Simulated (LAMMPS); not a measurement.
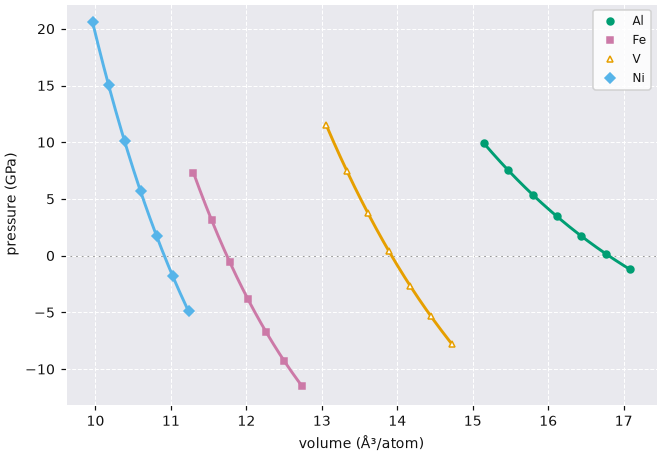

The picture above shows the pressure against volume, with one curve for each element, for Al, Fe, Ni and V (all in space group Im-3m (No. 229)).

How it was computed, with LAMMPS 22 Jul 2025 update 4: interatomic potential or force field; energies at scaled volumes of the given cell, shape and fractions fixed unless a setting frees them, counted from the fit's minimum, third-order Birch-Murnaghan fit.

method 2NN MEAM; potentials MoCoNiVFeAlCr_2nn.meam.

The numbers behind the figure:

Al:
```
volume (Å³/atom)  pressure (GPa)
           15.15            9.90
           15.47            7.52
           15.79            5.38
           16.12            3.46
           16.44            1.73
           16.76            0.18
           17.08           -1.21
```

Fe:
```
volume (Å³/atom)  pressure (GPa)
           11.30            7.33
           11.54            3.16
           11.78           -0.54
           12.02           -3.81
           12.26           -6.70
           12.50           -9.26
           12.74          -11.52
```

V:
```
volume (Å³/atom)  pressure (GPa)
           13.06           11.53
           13.34            7.42
           13.61            3.72
           13.89            0.37
           14.17           -2.64
           14.45           -5.35
           14.72           -7.80
```

Ni:
```
volume (Å³/atom)  pressure (GPa)
            9.96           20.59
           10.17           15.05
           10.39           10.10
           10.60            5.68
           10.81            1.75
           11.02           -1.76
           11.23           -4.89
```

Timing: 4 timed runs behind this needed 0.18 to 0.28 s of wall time each, on one thread of Arm Neoverse V1 or Arm Neoverse V2. Launch command: `lmp -in in.lammps -log none -nocite`. The hosts were shared, so the times are rough.
